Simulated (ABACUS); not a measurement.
CsI

```
CELL_PARAMETERS angstrom
4.56670 0.00000 0.00000
0.00000 4.56670 0.00000
0.00000 0.00000 4.56670
ATOMIC_POSITIONS crystal
Cs 0.00000 0.00000 0.00000
I 0.50000 0.50000 0.50000
```

Space group Pm-3m.

These are results of Kohn-Sham DFT of a periodic cell, LDA, GBRV ultrasoft 1.5 LDA (ABACUS), not measurements.

> What will maps of the valence pseudo-density show?

Cs–I (3.95 Å): the density is about 0.06 e/Å³ at the midpoint.

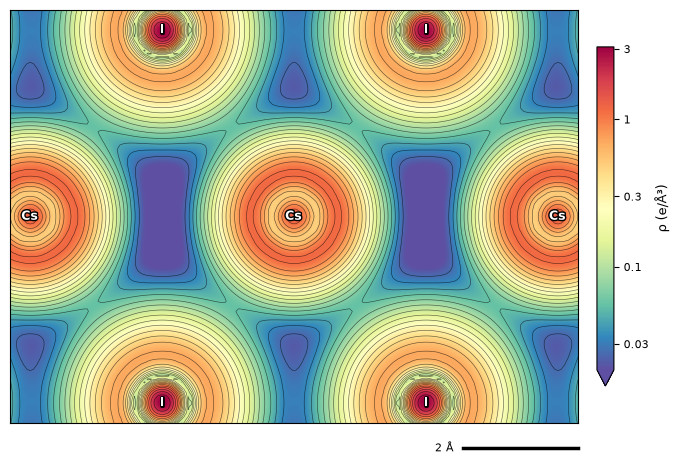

Computed valence pseudo-density on the (011̄) plane of the conventional cell. 

The LDA band structure behind this (2 atoms in its input) needed 38 s of wall time on 4 MPI ranks of Intel Xeon Platinum 8375C (Ice Lake). The host was shared with other jobs.
